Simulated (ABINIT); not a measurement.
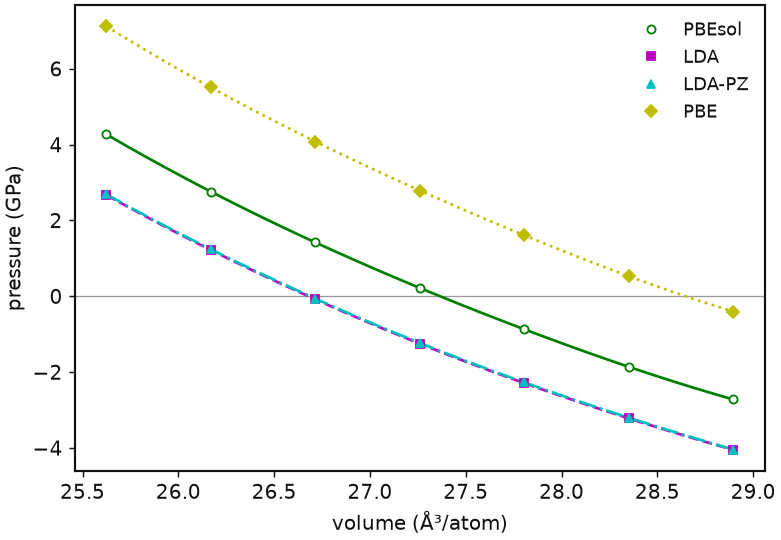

Calculation (ABINIT 10.8.3): plane-wave DFT, no spin polarisation; energies at scaled volumes of the given cell, shape and fractions fixed, counted from the fit's minimum, third-order Birch-Murnaghan fit. All runs: no spin polarisation.

k mesh 7×7×6; occupations Fermi–Dirac; smearing width 0.05 eV.

Caption: Pressure against volume, with one curve for each functional, for Se (space group P3_121).

Settings that differ: PBEsol: wave cutoff 272 eV, potentials JTH-PAW-PBE-v2.0; LDA: wave cutoff 408 eV, potentials JTH-PAW-LDA-v2.0; LDA-PZ: wave cutoff 408 eV, potentials JTH-PAW-LDA-v2.0; PBE: wave cutoff 272 eV, potentials JTH-PAW-PBE-v2.0.

The fitted equilibrium volumes, smallest first, are LDA 26.680, LDA-PZ 26.695, PBEsol 27.375, PBE 28.673 Å³/atom. The fitted bulk moduli, smallest first, are PBE 50.3, PBEsol 56.3, LDA-PZ 60.5, LDA 60.6 GPa. For PBEsol, the pressure falls from 4.27 GPa at volume 25.63 Å³/atom to −2.72 GPa at 28.90 Å³/atom, and changes sign near 27.37 Å³/atom. For LDA, the pressure falls from 2.67 GPa at volume 25.63 Å³/atom to −4.05 GPa at 28.90 Å³/atom, and changes sign near 26.68 Å³/atom. For LDA-PZ, the pressure falls from 2.69 GPa at volume 25.63 Å³/atom to −4.04 GPa at 28.90 Å³/atom, and changes sign near 26.69 Å³/atom.

Note: pressures at fixed basis lie under the slope of the energies; the atomic fractions, and in a volume scan the shape, are frozen while scaling, which makes layered, chain and framework solids too stiff.

Wall-clock times with 3 atoms in the input: PBE equation of state, 78 s; PBEsol equation of state, 1.8 min; LDA equation of state, 2 min; LDA-PZ equation of state, 2.1 min. They ran on one thread of Arm Neoverse V1. Launch command: `abinit run.abi > log 2>&1`. The times give a sense of scale, and aren't a controlled comparison. The hosts were shared with other jobs.
